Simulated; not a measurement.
The structure in question:

```
Sr Ti O
1.0
     3.93644    0.00000    0.00000
     0.00000    3.93644    0.00000
     0.00000    0.00000    3.93644
Sr Ti O
1 1 3
Direct
  0.00000 0.00000 0.00000
  0.50000 0.50000 0.50000
  0.50000 0.00000 0.50000
  0.50000 0.50000 0.00000
  0.00000 0.50000 0.50000
```

**Interpret the file: composition, symmetry and coordination.**

The solid is SrTiO3. Its lattice is primitive cubic, its space group Pm-3m (No. 221). The prototype is cubic perovskite. The cell holds 5 atoms (1 Sr, 1 Ti, 3 O), Z = 1. Each Sr has twelve O in a cuboctahedral arrangement at 2.78 Å. The coordination shell of Ti holds six O in an octahedral arrangement at 1.97 Å. Each O has four Sr and two Ti in a distorted octahedral arrangement (2.78 Å to Sr, 1.97 Å to Ti). The bonds build a three-dimensional framework.

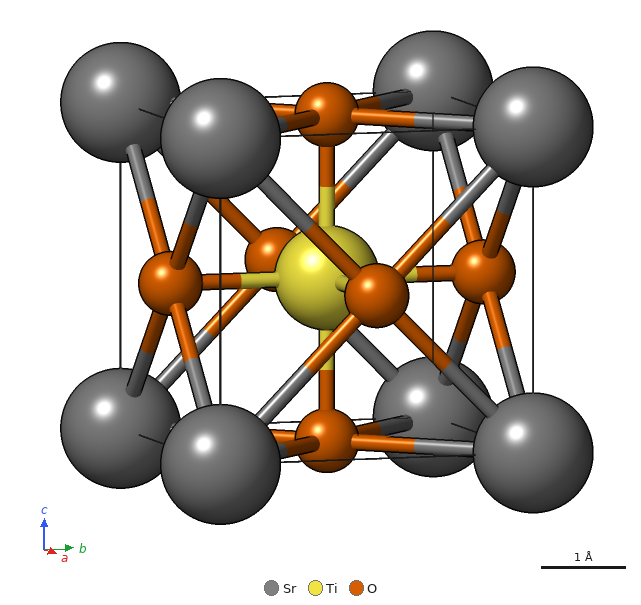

We look at a ball-and-stick model of the crystal slightly off an axis. The frame is the conventional unit cell; atoms at its boundary are shown with their periodic copies. Colours: strontium grey, titanium yellow, oxygen orange.

It goes back to a structure listed in the Materials Project. Earlier steps of the study may have refined or changed the cell and positions. The program was used for an electronic-structure calculation on it.

Timing: the PBE single point behind this (35 atoms in its input) took 7.7 s on 8 threads of Arm Neoverse V1, with a peak memory of 2.2 GiB. The command was `dft run input.yaml --threads 8 --pin off --max-ram 16384MiB --backend cpu --events-out ev --progress --plain --runs-dir out`. The host was shared, so the time is rough. The program was a development build.
